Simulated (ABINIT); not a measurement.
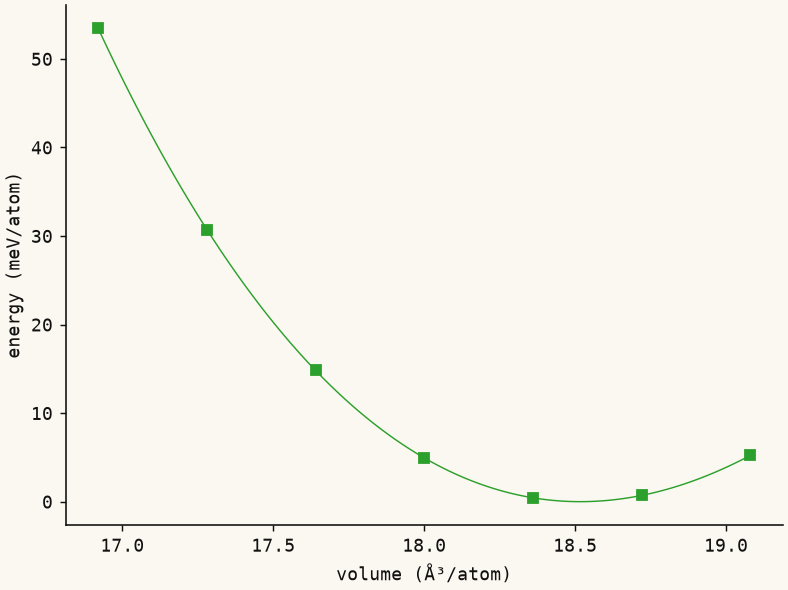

The plot gives the computed energy against volume for Al₂Au, space group Fm-3m (No. 225).

Structure:
```xyz
3
Lattice="0.0000 3.0000 3.0000 3.0000 0.0000 3.0000 3.0000 3.0000 0.0000" Properties=species:S:1:pos:R:3 pbc="T T T"
Au    0.0000    0.0000    0.0000
Al    4.5000    4.5000    4.5000
Al    1.5000    1.5000    1.5000
```

Calculation (ABINIT 10.8.3): plane-wave DFT, no spin polarisation; energies at scaled volumes of the given cell, shape and fractions fixed, counted from the fit's minimum, third-order Birch-Murnaghan fit. Level: PBE.

k mesh 8×8×8; occupations Fermi–Dirac; smearing width 0.05 eV; potentials JTH PAW PBE v2.0; wave cutoff 653.1 eV; program settings ecut fine grid 1251.72 eV.

From this curve and the settings, what does the calculation give for the pressure at the same points?

The pressure falls from 11.72 GPa at volume 16.92 Å³/atom to −2.89 GPa at 19.08 Å³/atom, and changes sign near 18.52 Å³/atom.

```
volume (Å³/atom)  pressure (GPa)
           16.92           11.72
           17.28            8.53
           17.64            5.68
           18.00            3.15
           18.36            0.90
           18.72           -1.11
           19.08           -2.89
```

Caveats: pressures at fixed basis lie under the slope of the energies; spin-orbit coupling left out, heavy elements.

Run time: the PBE equation of state behind this (3 atoms in its input) took 6.1 min of wall time on one thread of Arm Neoverse V1. The command was `abinit run.abi > log 2>&1`. The host was shared with other jobs, which can slow a run.
